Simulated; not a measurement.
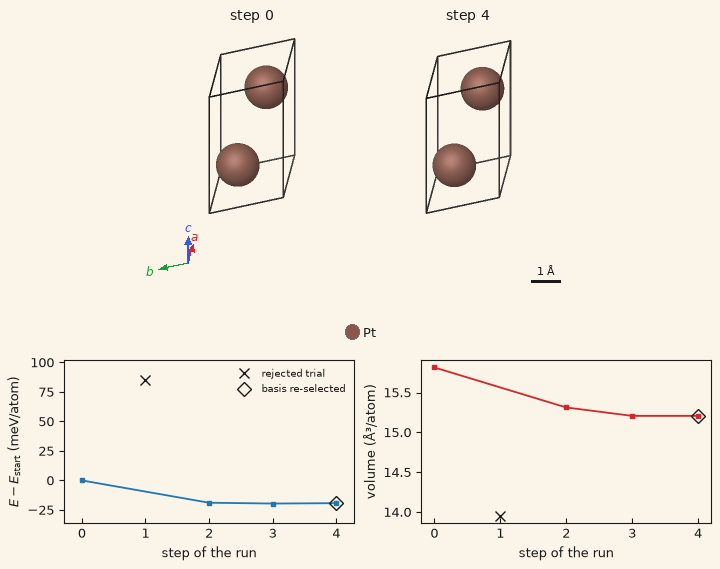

First and last geometry of a relaxation of crystalline Pt (set up in P6_3/mmc), with the history of the run. The picture is a spheres-only view of the cell of the calculation, seen from a free direction.

The run lets cell and atoms move.

Theory: Kohn-Sham DFT of a periodic cell, HSE03, built-in PAW.

The input:
```yaml
crystal:
  lattice:
    - [2.7606656158, 0.0, 0.0]
    - [-1.3803328079, 2.3908065546, 0.0]
    - [0.0, 0.0, 4.792134]
  atoms:
    - { symbol: Pt, position: [0.3333333333, 0.6666666667, 0.25] }
    - { symbol: Pt, position: [0.6666666667, 0.3333333333, 0.75] }
hamiltonian:
  xc: { exchange: pbe, correlation: pbe, exx: { coeff: 0.25, omega: 0.3 } }
  pseudopotentials: { kind: paw }
kpoints:
  mp_grid: { grid: [6, 6, 3] }
scf:
  occupations: { method: fermi_dirac, width: 0.05 }
output:
  forces: true
  stress: true
  eigenvalues: true
relax:
  f_tol: 0.01
  max_steps: 40
  cell: { stress_tol: 0.05 }
```

What do the curves and the structures tell?

It converged. No atom moves by more than 0.005 Å relative to the cell. The volume changes by −3.8 %, with a = b 2.761 → 2.724 Å (−1.3 %), c 4.792 → 4.732 Å (−1.3 %). Among the contacts that change: Pt–Pt 2.878 → 2.841 Å, Pt–Pt 2.761 → 2.724 Å. The space group stays P6_3/mmc (No. 194). The energy falls by 19.3 meV per atom in 2 accepted moves (4 points after the start). All forces vanish by symmetry, so only the cell relaxes. Pressure: −9.72 GPa at the start and −0.02 GPa at the end. The line search rejected the trial step at point 1 of the run, counted from 0. The SCF was repeated once at an unchanged geometry on a basis and grid sized afresh for the cell, which shifted the energy by 0.3 meV per atom at most. At step 1 the optimiser overshot: the energy rose above the start, and later steps came back.

Limits of the set-up: the k-point mesh may be coarse for a cell with partly filled bands.

Run time: the HSE03 cell relaxation behind this (2 atoms in its input) took 28 s of wall time on one NVIDIA H100 GPU, with 2 threads of AMD EPYC 7R13 (Zen 3). The host was shared, so the time is rough. The program was a development build.
